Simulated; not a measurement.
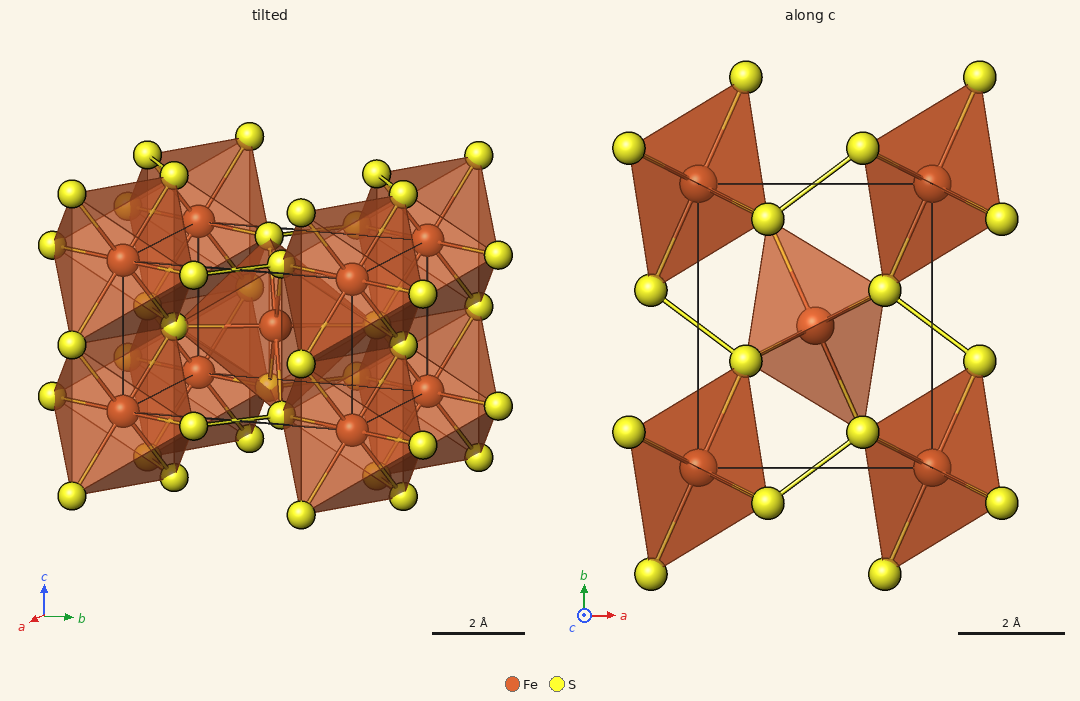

This polyhedral model is shown slightly off an axis and along the c axis. The lines enclose the conventional unit cell; boundary atoms appear with their images. Some atoms of the next cells are drawn as well. Cell: a = 4.42 Å, b = 5.37 Å, c = 3.36 Å, α = 90.00°, β = 90.00°, γ = 90.00°.

The model is a structure as deposited in the Crystallography Open Database, scaled to 99.0 % of the listed volume; its atoms and cell weren't optimised. The program was used for an electronic-structure calculation on it.

Question: Caption:

Answer: Formula: FeS2. It is primitive orthorhombic, space group Pnnm (No. 58). Atoms per cell: 6 (2 Fe, 4 S). The polyhedra are FeS6 octahedra; they share corners and edges. The coordination shell of Fe holds six S in a distorted octahedral arrangement at about 2.2 Å. S is coordinated by three Fe and one S in a distorted tetrahedral arrangement (about 2.2 Å to Fe, 2.2 Å to S). The bonds build a three-dimensional framework.

The calculation used an electronic-structure code, DFT, PAW plane waves, r2SCAN, with a kinetic-energy cutoff of 500 eV, k-points about 0.24 Å⁻¹ apart, cold smearing of 0.1 eV, no spin polarisation (a spin-restricted run, not always the ground state).

Question: Is it a metal or an insulator at this level of theory?

Answer: A semiconductor at this level, with a gap of 1.37 eV on the k-mesh.

Question: State the Bader charges by element.

Answer: Fe +0.80 e; S -0.40 e.

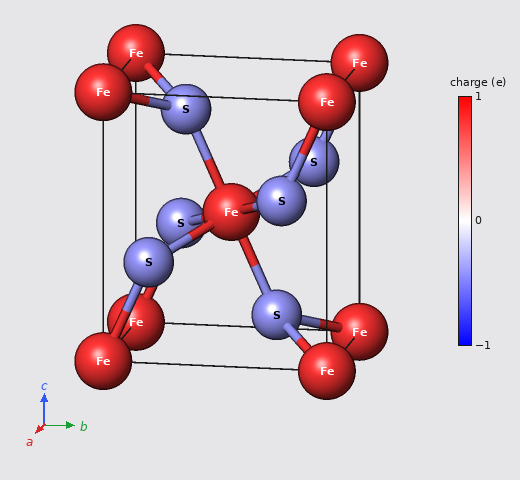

The atoms coloured by those charges. The run's cell of 6 atoms is drawn, so axes and origin can differ from the first picture.

Question: Are forces and stress small enough to call this relaxed?

Answer: No. The largest force is 0.23 eV/Å, on S. The pressure is 2.1 GPa, so the cell would expand.

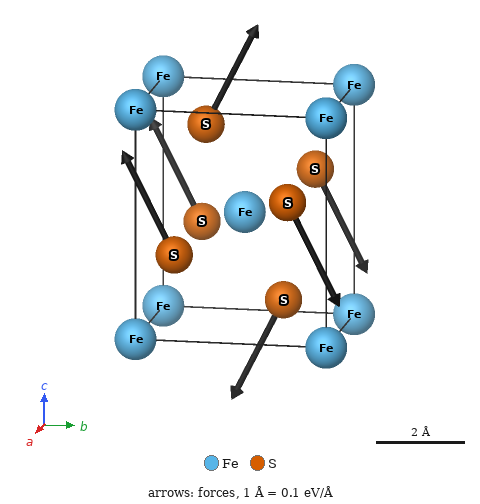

The forces as arrows. The run's cell of 6 atoms is drawn, so axes and origin can differ from the first picture.

Run time: the run behind this (6 atoms in its input) took 86 s of wall time on one thread (processor not recorded). The command was `dft run input.yaml --threads 1 --pin off --max-ram 2560MiB --backend cpu --events-out ev --progress --plain --runs-dir out`. The program was a development build.
